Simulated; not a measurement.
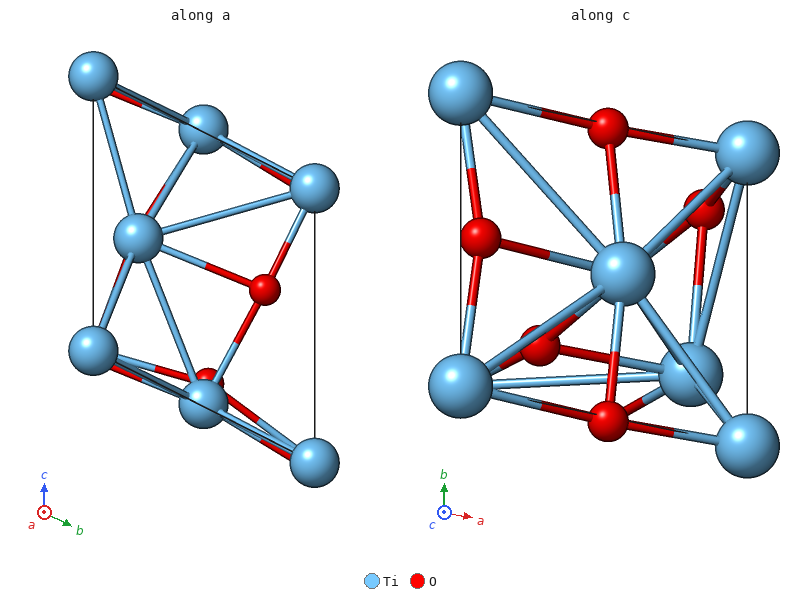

Shown here is a ball-and-stick view of the crystal, taken along the a axis and along the c axis. Thin lines show the unit cell, with boundary atoms drawn in all their periodic places.

Ti$_{3}$O$_{4}$, a = 4.10 Å, b = 4.10 Å, c = 4.98 Å, α = 114.31°, β = 114.31°, γ = 90.00°.

Electronic-structure method: unnamed code, DFT PBEsol, scalar-relativistic, plane waves, PAW. Parameters: plane waves up to 420 eV, k-points about 0.18 Å⁻¹ apart, Gaussian smearing of 0.15 eV, no spin polarisation.

### Predict the gap.

No gap: in this calculation bands cross the Fermi level.

### What is the computed pressure?

The computed pressure is 3.7 GPa (compressed: it would expand). The stress isn't hydrostatic: its largest component is 7.5 GPa in size.

Origin of the cell: a structure listed in the Materials Project. The cell was then strained or its atoms displaced on purpose. The program was used for an electronic-structure calculation on it.

At this level of theory the run's own cell isn't at rest (forces up to 3.3 eV/Å), so its distances can differ from those at equilibrium, the more so the softer the solid.

The PBEsol single point behind this (7 atoms in its input) needed 2.8 min on 2 threads of Arm Neoverse V1, with a peak memory of 1.6 GiB. Command: `dft run input.yaml --threads 2 --pin off --max-ram 5120MiB --backend cpu --events-out ev --progress --plain --runs-dir out`. The host was shared with other jobs. The program was a development build.
